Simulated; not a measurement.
System: CaF₂, space group P4/mmm (No. 123).

Structure:
```yaml
crystal:
  lattice:
    - [3.74957, 0.00000, 0.00000]
    - [0.00000, 3.74957, 0.00000]
    - [0.00000, 0.00000, 3.02289]
  atoms:
    - { symbol: Ca, position: [0.00000, 0.00000, 0.50000] }
    - { symbol: F, position: [0.00000, 0.50000, 0.00000] }
    - { symbol: F, position: [0.50000, 0.00000, 0.00000] }
```

Calculation: all atoms of one element of a crystal moved along a line, all else fixed, by plane-wave density functional theory with PAW datasets, free energies less that of the undisturbed cell; scalar-relativistic. Level: PBE, no spin polarisation.

```
       setting                              value
   wave cutoff                             420 eV
        k mesh                              6×6×8
   occupations                           Gaussian
smearing width                            0.05 eV
       k shift             (0, 0, 0) (mesh steps)
         start                           as given
 moved element                                  F
     direction  (1, 0, 0) (Cartesian unit vector)
```

The points at displacement −0.15, −0.05, 0.1 and 0.2 follow from computed ones by symmetry.

Predict the energy change and force along the direction (sum over moved atoms) against displacement. The displacement takes the values −0.200, −0.150, −0.100, −0.050, 0.000, 0.025, 0.050, 0.075, 0.100, 0.125, 0.150, 0.175, 0.200 Å.

The energy rises on both sides of the starting structure, which is therefore the lowest of these points. The energy change is 0.0512 eV/cell at displacement −0.200 Å and 0.0512 eV/cell at 0.200 Å; the lowest computed point is at displacement 0.000 Å (0.0000 eV/cell). The force along the direction (sum over moved atoms) falls from 0.56 eV/Å at displacement −0.200 Å to −0.56 eV/Å at 0.200 Å, and changes sign near 0.000 Å. The harmonic force constant k (E = k x²/2 near the start) is 2.33 eV/Å².

```
displacement (Å)  energy change (eV/cell)  force along the direction (sum over moved atoms) (eV/Å)
          -0.200                   0.0512                                                     0.56
          -0.150                   0.0277                                                     0.39
          -0.100                   0.0119                                                     0.24
          -0.050                   0.0029                                                     0.12
           0.000                   0.0000                                                     0.00
           0.025                   0.0007                                                    -0.06
           0.050                   0.0029                                                    -0.12
           0.075                   0.0066                                                    -0.18
           0.100                   0.0119                                                    -0.24
           0.125                   0.0189                                                    -0.31
           0.150                   0.0277                                                    -0.39
           0.175                   0.0384                                                    -0.47
           0.200                   0.0512                                                    -0.56
```

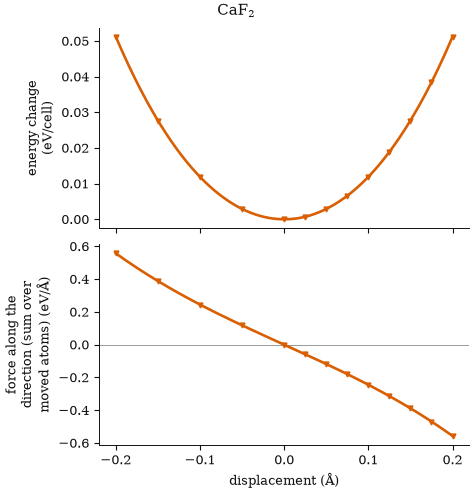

Limits of the calculation: reference crystal is not relaxed.

Timing: 9 of the runs behind this (PBE single point; inputs of 3 atoms) took 1.8 to 6 s of wall time each (median 4.7 s), on one thread (processor not recorded). The program was a development build.
